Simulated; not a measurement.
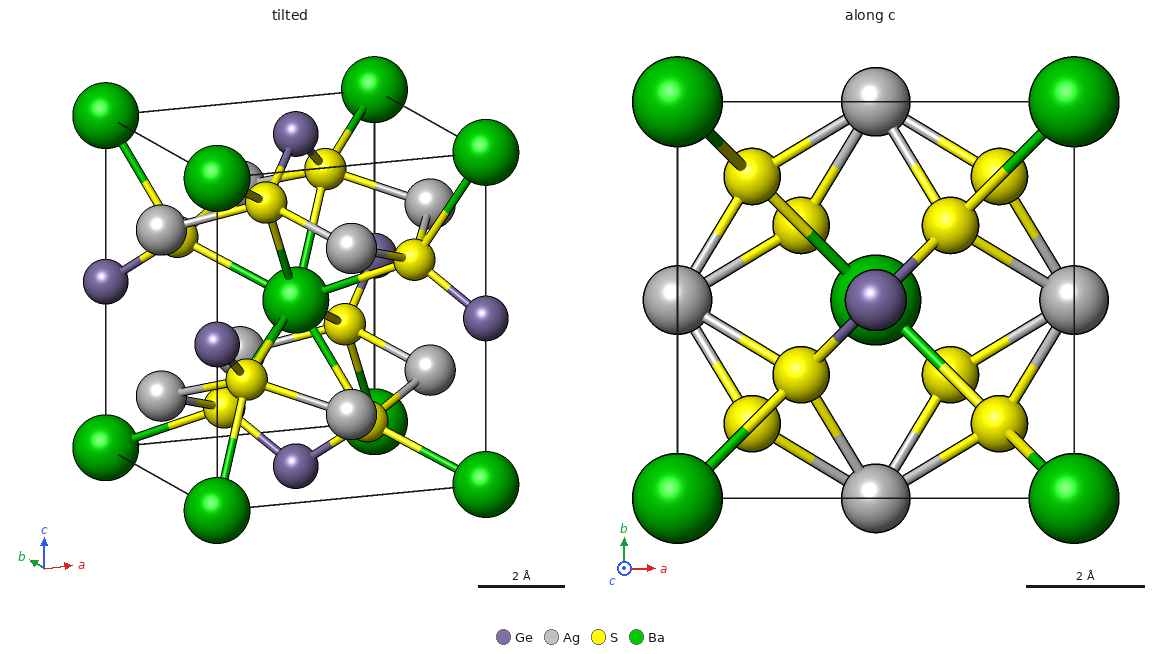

The crystal in a ball-and-stick representation, seen slightly off an axis and along the c axis. Lines trace the edges of the conventional unit cell. Cell: a = 6.77 Å, b = 6.77 Å, c = 7.95 Å, α = 90.00°, β = 90.00°, γ = 90.00°.

About the cell: it is a structure as deposited in the Crystallography Open Database, scaled to 97.5 % of the listed volume, and it is unrelaxed. A calculation with the program used it as input.

### Describe the arrangement of the atoms.

The stoichiometry is BaAg2GeS4. The space group is I-42m (No. 121); the lattice is body-centred tetragonal. Counting shared atoms by their share gives 2 Ba, 4 Ag, 2 Ge, 8 S, or 16 atoms. Around each Ge lie four S in a tetrahedral arrangement at about 2.2 Å. The Ag atoms are each bonded to four S at about 2.6 Å. S is coordinated by two Ag, two Ba and one Ge (about 2.6 Å to Ag, 3.3 Å to Ba, 2.2 Å to Ge). Ba is linked to eight S at about 3.2 Å. The bonds build a three-dimensional framework.

The calculation used an electronic-structure code, DFT, PAW plane waves, PBE, with E_cut = 420 eV, k-points about 0.22 Å⁻¹ apart, Gaussian smearing of 0.073 eV, no spin polarisation.

### What does the calculation say: metal or gapped?

A semiconductor at this level, with a gap of 0.64 eV on the k-mesh.

### What charge does Bader's analysis assign to each element?

Ba +1.47 e; Ag +0.35 e; Ge +1.38 e; S -0.89 e.

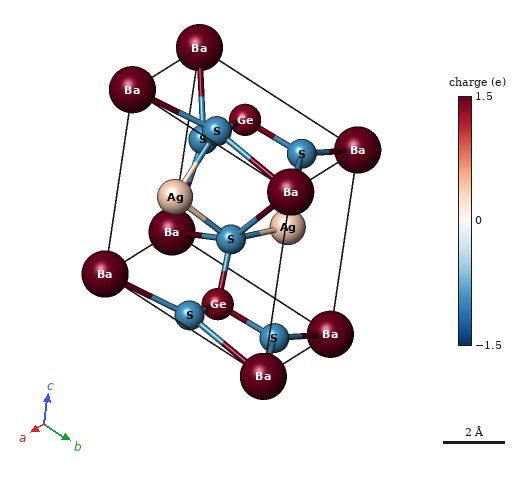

The atoms coloured by those charges. The run's cell of 8 atoms is drawn, so axes and origin can differ from the first picture.

### Can this geometry be taken as optimised?

No. The largest force is 0.60 eV/Å, on S. The pressure is 4.0 GPa, so the cell would expand.

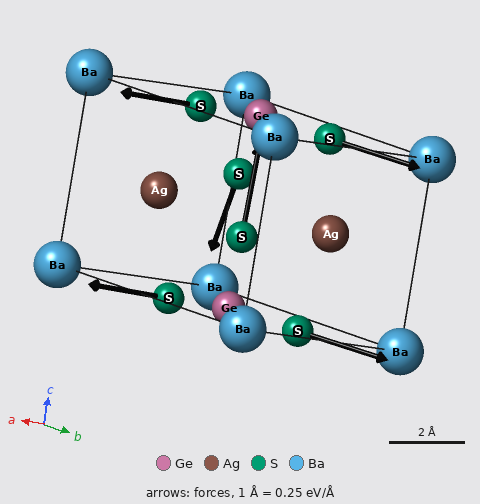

The forces as arrows. The run's cell of 8 atoms is drawn, so axes and origin can differ from the first picture.

Cost: the run behind this (8 atoms in its input) took 2.1 min of wall time on one thread (processor not recorded). The program was a development build.
